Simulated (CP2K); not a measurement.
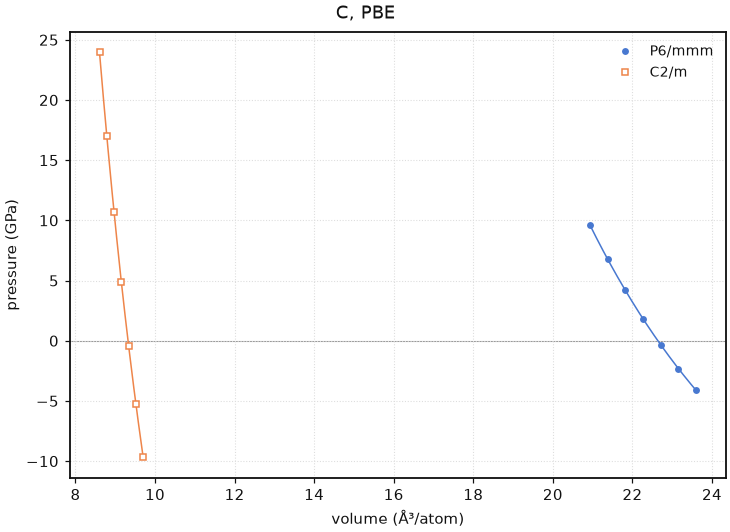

The plot gives the computed pressure against volume, with one curve for each structure, for C.

How it was computed, with CP2K 2026.2: DFT in Gaussian orbitals with a plane-wave density, no spin polarisation; energies at scaled volumes of the given cell, shape and fractions fixed, counted from the fit's minimum, third-order Birch-Murnaghan fit. Level: PBE.

```json
{"setting": "occupations", "value": "Fermi–Dirac"}
{"setting": "smearing width", "value": "0.05 eV"}
{"setting": "potentials", "value": "GTH PBE with UZH TZVP basis"}
{"setting": "density cutoff", "value": "6123 eV"}
```

Settings that differ: P6/mmm: k mesh 12×12×3; C2/m: k mesh 13×13×8.

Q: Order the curves by fitted equilibrium volume, smallest first.

A: C2/m 9.321, P6/mmm 22.639 Å³/atom.

Q: Order the curves by fitted bulk modulus, smallest first.

A: P6/mmm 106.7, C2/m 259.9 GPa.

Caveats: the atomic fractions, and in a volume scan the shape, are frozen while scaling, which makes layered, chain and framework solids too stiff.

Cost: of two timed runs behind this (PBE equation of state; inputs of 2 atoms), the shorter took 84 s of wall time and the longer 4.6 min, on one thread of Intel Xeon 6975P-C (Granite Rapids) or Intel Xeon Platinum 8488C (Sapphire Rapids). The hosts were shared with other jobs, which can slow a run.
